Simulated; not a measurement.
System: ZnSe.

The calculation's input:

```
crystal:
  lattice:
    - [4.0010046534, 0.0, 0.0]
    - [-2.0005023267, 3.4649716705, 0.0]
    - [2.0005023267, -1.1549905568, 3.2350422728]
  atoms:
    - { symbol: Zn, position: [0.0, 0.0, 0.0] }
    - { symbol: Se, position: [0.75, 0.25, 0.75] }
basis:
  ecutwfc: 420
kpoints:
  mp_grid: { grid: [9, 9, 11] }
hamiltonian:
  xc: pbesol
scf:
  occupations: { method: gaussian, width: 0.02 }
output:
  forces: true
  stress: true
  eigenvalues: true
  write_density: true
  write_potential: true
  elf: true
  volumetric_format: npy
relax:
  adjacent_minimum: "off"
  f_tol: 0.01
  max_steps: 50
  cell: { fix: [a, b, gamma], stress_tol: 0.1 }
```

Run with:

```sh
dft run input.yaml --threads 2 --pin off --max-ram 5120MiB --backend cpu --events-out ev --progress --plain --runs-dir out
```

Below, planes, directions and counts refer to the conventional cell (a = 4.00 Å, b = 4.00 Å, c = 9.73 Å, α = 90.00°, β = 90.00°, γ = 120.00°).

The fields are those of the run's last geometry, not of the input's.

Space group R3m.

All numbers below come from DFT PBEsol, scalar-relativistic, plane waves, PAW.

What will maps of the valence pseudo-density and electron localisation function show?

Zn–Se (2.44 Å): ρ is about 0.47 e/Å³ halfway; the ELF is about 0.60 at the midpoint.

Does the calculation make it a metal, or give it a gap?

It is gapped, with a Kohn–Sham gap of 1.2 eV at the computed k-points (the band edges may lie off the mesh, which would make the gap smaller).

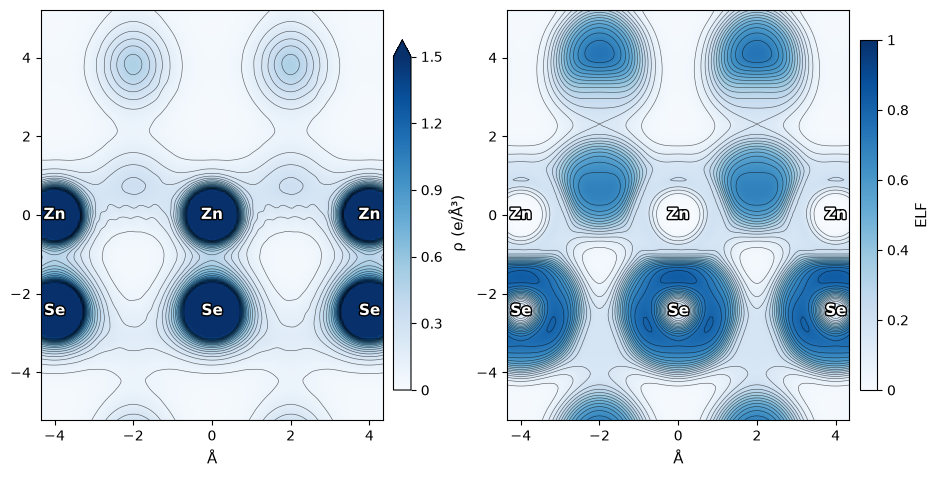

Computed valence pseudo-density and electron localisation function on the (100) plane of the conventional cell, in this order. 

In a PAW calculation such maps are meaningful between the atoms, not at the nuclei.

Timing: a run of the PBEsol cell relaxation behind this (2 atoms in its input) took 49 s of wall time on 2 threads of Arm Neoverse V1, with a peak memory of 0.51 GiB. The host was shared, and the program was a development build.
